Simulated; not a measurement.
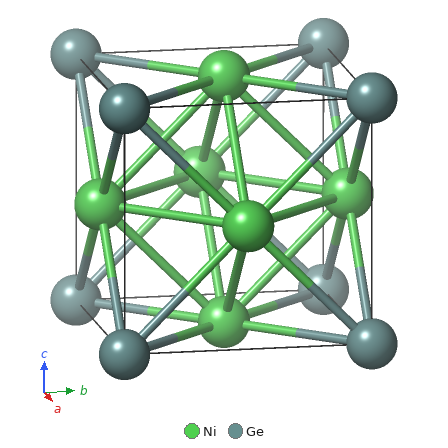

System: Ni₃Ge, space group Pm-3m (No. 221). The picture shows the conventional cell.

Structure:
```
Ni Ge
1.0
     3.46711    0.00000    0.00000
     0.00000    3.46711    0.00000
     0.00000    0.00000    3.46711
Ni Ge
3 1
Direct
  0.50000 0.00000 0.50000
  0.00000 0.50000 0.50000
  0.50000 0.50000 0.00000
  0.00000 0.00000 0.00000
```

How it was computed, with an electronic-structure code: harmonic phonon frequencies at the zone centre with atoms at rest in the given cell, without the long-range term of polar modes, the three translations left out, imaginary frequencies are negative; plane waves with PAW datasets, Γ-centred k mesh. Level: LDA, no spin polarisation.

```json
{"setting": "wave cutoff", "value": "420 eV"}
{"setting": "k mesh", "value": "12×12×12"}
{"setting": "occupations", "value": "Fermi–Dirac"}
{"setting": "smearing width", "value": "0.15 eV"}
{"setting": "volume relative to the relaxed cell", "value": "0.98"}
{"setting": "phonon method", "value": "linear response"}
```

Predict the zone-centre optical phonon frequencies (the three acoustic modes are left out).

No frequency is imaginary, so the structure is stable to these displacements (zone-boundary modes weren't tested here). The highest mode lies at 319.3 cm⁻¹. The optical modes lie at 183.9 (×3), 208.8 (×3), 319.3 (×3) cm⁻¹.

```json
{"frequency (cm⁻¹)": "183.9"}
{"frequency (cm⁻¹)": "183.9"}
{"frequency (cm⁻¹)": "183.9"}
{"frequency (cm⁻¹)": "208.8"}
{"frequency (cm⁻¹)": "208.8"}
{"frequency (cm⁻¹)": "208.8"}
{"frequency (cm⁻¹)": "319.3"}
{"frequency (cm⁻¹)": "319.3"}
{"frequency (cm⁻¹)": "319.3"}
```

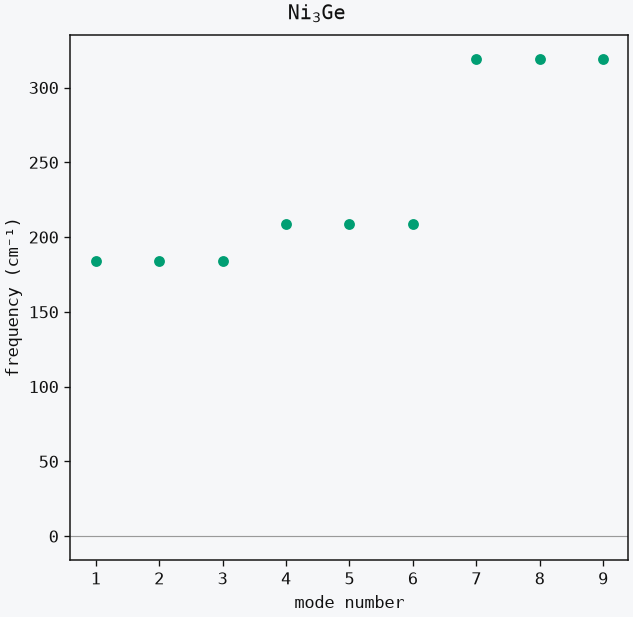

Caveats: metal sensitive to the k mesh; no spin polarisation, a magnetic state may lie lower.

Time and hardware: the LDA phonon run behind this took 2.2 min (wall time) on 2 threads of Arm Neoverse V2, with a peak memory of 2.1 GiB. Launch command: `dft run input.yaml --threads 2 --pin off --max-ram 6144MiB --backend cpu --events-out ev --progress --plain --runs-dir out`. The host was shared with other jobs. The program was a development build.
